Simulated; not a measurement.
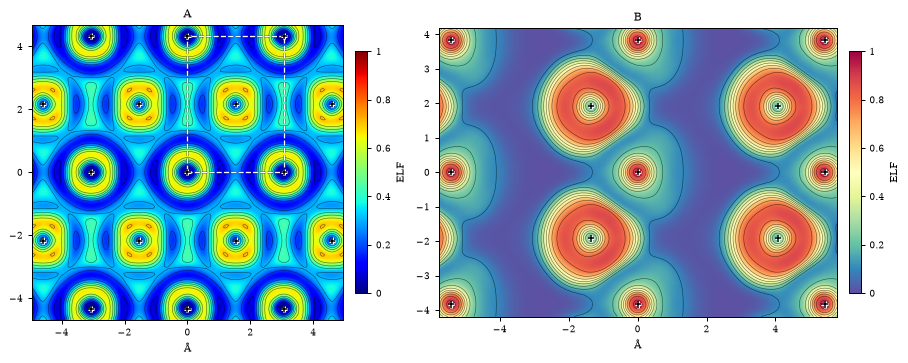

The ELF of 2 systems, each on a plane through atoms (crosses mark nuclei in the plane).

All numbers below come from DFT PBE, scalar-relativistic, plane waves, PAW.

System 1: TiRu, the (101) plane of the conventional cell. Space group Pm-3m; computed pressure about 3 GPa in this cell; computed without spin polarisation.

```
Ti Ru
1.0
     3.06700    0.00000    0.00000
     0.00000    3.06700    0.00000
     0.00000    0.00000    3.06700
Ti Ru
1 1
Direct
  0.50000 0.50000 0.50000
  0.00000 0.00000 0.00000
```

System 2: CuCl, the (011̄) plane of the conventional cell. Space group F-43m; a structure from a database of computed crystals, not necessarily the ambient phase; computed without spin polarisation.

### Match each panel to its system.

Panel A is system 1, TiRu: the plane holds Ti and Ru. Ti–Ru (2.66 Å): the ELF is about 0.30 at the midpoint (no shared electron pair shows on this line). Panel B is system 2, CuCl: the plane holds Cu and Cl. Cu–Cl (2.35 Å): the ELF peaks at about 0.90 in the valence shell of Cl, 0.7 Å from its nucleus, and is about 0.35 at the midpoint.

Wall time of the runs with 2 atoms in the input: PBE single point, 4 s on one thread; PBE cell relaxation, 25 s on 2 threads. The processor wasn't recorded. Launch command of the longer: `dft run input.yaml --threads 2 --pin off --max-ram 5120MiB --backend cpu --events-out ev --progress --plain --runs-dir out`. Each time covers all that its run computed. The program was a development build.
